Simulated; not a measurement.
Take the following structure.

```
Li Nb O
1.0
     5.23888    0.00000    0.00000
    -2.61944    4.53700    0.00000
     0.00000    0.00000   13.80954
Li Nb O
6 6 18
Cartesian
  0.0000 3.0247 5.7540
  0.0000 0.0000 3.4524
  0.0000 0.0000 10.3572
  2.6194 1.5123 8.0556
  2.6194 1.5123 1.1508
  0.0000 3.0247 12.6587
  0.0000 0.0000 6.9048
  2.6194 1.5123 4.6032
  2.6194 1.5123 11.5080
  0.0000 3.0247 9.2064
  0.0000 3.0247 2.3016
  0.0000 0.0000 0.0000
  2.0109 0.0000 3.4524
  -1.0054 1.7415 3.4524
  1.6140 2.7955 3.4524
  1.0054 1.2832 5.7540
  3.2280 3.0247 5.7540
  3.6249 0.2291 5.7540
  -0.6086 1.5123 8.0556
  1.6140 3.2538 8.0556
  -1.0054 4.3079 8.0556
  -1.6140 2.7955 10.3572
  3.2280 0.0000 10.3572
  1.0054 1.7415 10.3572
  2.0109 3.0247 12.6587
  1.6140 0.2291 12.6587
  4.2334 1.2832 12.6587
  1.0054 4.3079 1.1508
  0.6086 1.5123 1.1508
  -1.6140 3.2538 1.1508
```

Give a crystallographic description of this input.

Answer. The material is LiNbO3. It is rhombohedral (trigonal R), space group R-3c (No. 167). It has 30 atoms to the cell (6 Li, 6 Nb, 18 O). The polyhedra are NbO6 octahedra; they share corners. Each Li atom is coordinated by three O in a trigonal planar arrangement at 2.01 Å. Nb is linked to six O in an octahedral arrangement at 2.00 Å. Around each O lie two Nb and one Li (2.00 Å to Nb, 2.01 Å to Li). The bonds build a three-dimensional framework.

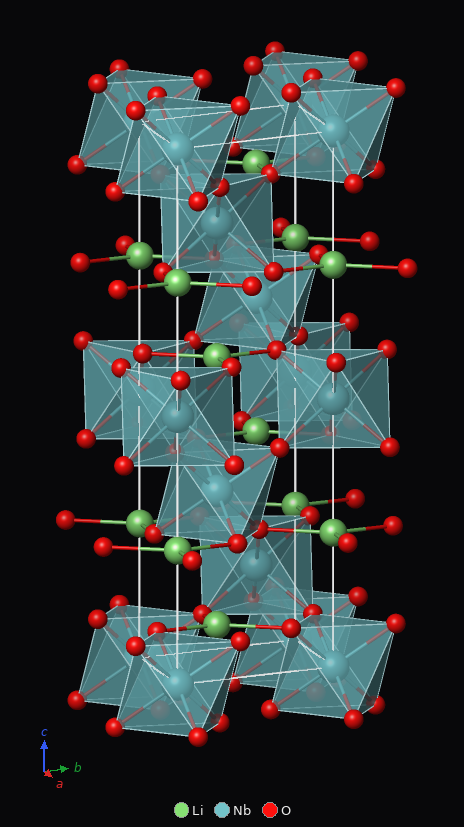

A polyhedral rendering, viewed slightly off an axis. The frame is the conventional unit cell; atoms at its boundary are shown with their periodic copies. A few atoms beyond the faces are included. Colours: lithium green, niobium teal, oxygen red.

The structure comes from a structure as deposited in the Crystallography Open Database. It was relaxed at fixed volume with DFT r2SCAN, scalar-relativistic, plane waves, PAW.

At this level of theory the cell isn't at rest (stretched, at -4 GPa), so its distances can differ from those at equilibrium, the more so the softer the solid.

Run time: a run of the r2SCAN fixed-volume relaxation behind this (10 atoms in its input) took 36 s of wall time on 2 threads of Intel Xeon Platinum 8259CL (Skylake/Cascade Lake), with a peak memory of 0.97 GiB. Launch command: `dft run input.yaml --threads 2 --pin off --max-ram 5120MiB --backend cpu --events-out ev --progress --plain --runs-dir out`. The host was shared, and the program was a development build.
